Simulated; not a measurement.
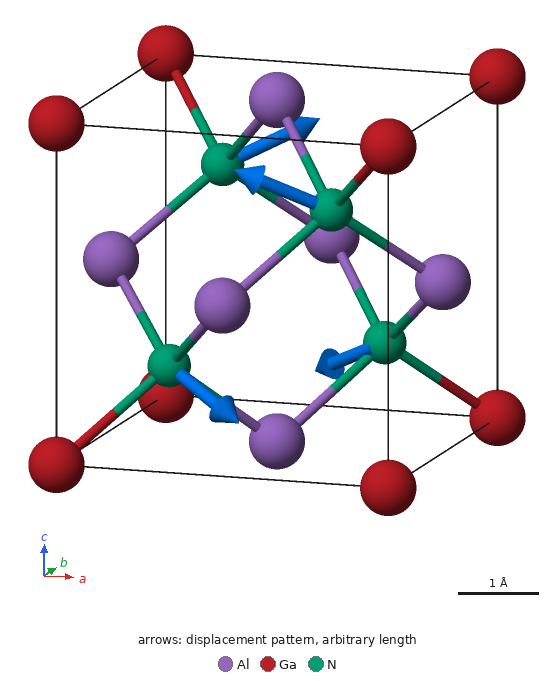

Normal modes of solid Al3GaN4, space group P-43m (No. 215), at the zone centre. The optical levels lie at 254 (×3), 346 (×3), 535 (×3), 623 (×3), 668 (×3), 671 (×3), 708, 724 (×2) cm⁻¹. One mode is drawn. The blue arrows are the displacements of the atoms (eigenvector over the root of the mass), of arbitrary overall length and sign. Style: ball-and-stick. Shown: the cell of the calculation, slightly off an axis.

These are results of an electronic-structure code, DFT r2SCAN, scalar-relativistic, plane waves, PAW, not measurements. Settings: plane-wave cutoff 500 eV; k-point mesh 6 × 6 × 6; occupations gaussian; smearing width 0.05 eV; no spin polarisation.

Frequencies are those without the non-analytic (LO–TO) term.

To which level does it belong?

The level at 724 cm⁻¹. This is the E mode (doubly degenerate; one member of the set is drawn), the highest optical level, Raman-active by symmetry. The Al and Ga atoms stay at rest; atoms of one kind move against one another, with no net shift of their sublattice; it stretches short Al–N bonds (1.89 Å).

Timing: a run of the r2SCAN phonon calculation behind this needed 2.3 min of wall time on 2 threads of Intel Xeon Platinum 8259CL (Skylake/Cascade Lake), with a peak memory of 1.1 GiB. The host was shared with other jobs. The program was a development build.
